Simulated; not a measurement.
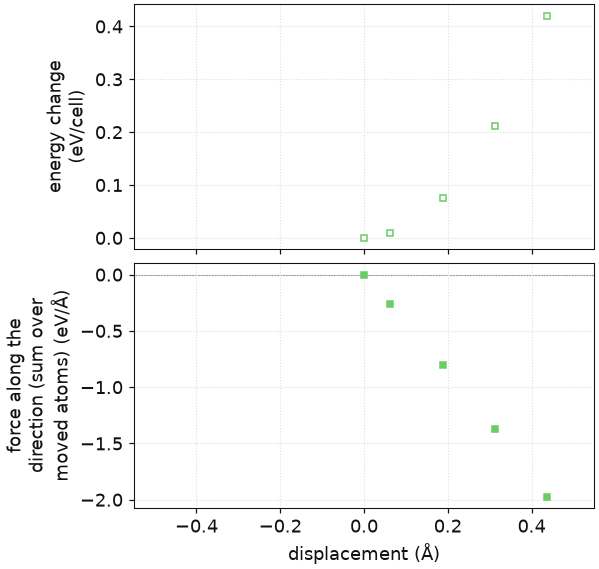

Plotted: energy change and force along the direction (sum over moved atoms) against displacement for MgI₂, space group P-3m1 (No. 164).

The given structure:
```
CELL_PARAMETERS angstrom
4.15370 0.00000 0.00000
-2.07685 3.59721 0.00000
0.00000 0.00000 6.86200
ATOMIC_POSITIONS crystal
Mg 0.00000 0.00000 0.00000
I 0.33333 0.66667 0.75763
I 0.66667 0.33333 0.24237
```

Calculation: all atoms of one element of a crystal moved along a line, all else fixed, by plane-wave density functional theory with PAW datasets, free energies less that of the undisturbed cell; scalar-relativistic. Level: LDA, no spin polarisation.

wave cutoff 420 eV; k mesh 6×6×4; occupations Gaussian; smearing width 0.05 eV; k shift (0, 0, 0) (mesh steps); start as given; moved element I; direction (−0.5065, −0.2924, 0.8112) (Cartesian unit vector).

The points at displacement −0.375, −0.125, 0.25 and 0.5 follow from computed ones by symmetry.

The points at displacement −0.5000 Å, −0.3750 Å, −0.2500 Å, −0.1250 Å, 0.1250 Å, 0.2500 Å, 0.3750 Å and 0.5000 Å are left out of the plot. What values does the calculation give there?

| displacement (Å) | energy change (eV/cell) | force along the direction (sum over moved atoms) (eV/Å) |
| --- | --- | --- |
| −0.5000 | 0.5535 | 2.29 |
| −0.3750 | 0.3065 | 1.67 |
| −0.2500 | 0.1345 | 1.09 |
| −0.1250 | 0.0333 | 0.54 |
| 0.1250 | 0.0333 | −0.54 |
| 0.2500 | 0.1345 | −1.09 |
| 0.3750 | 0.3065 | −1.67 |
| 0.5000 | 0.5535 | −2.29 |

Keep in mind: reference crystal is not relaxed.

Timing: 9 of the runs behind this (LDA single point; inputs of 3 atoms) took 6.5 to 19 s of wall time each (median 18 s), on one thread (processor not recorded). The program was a development build.
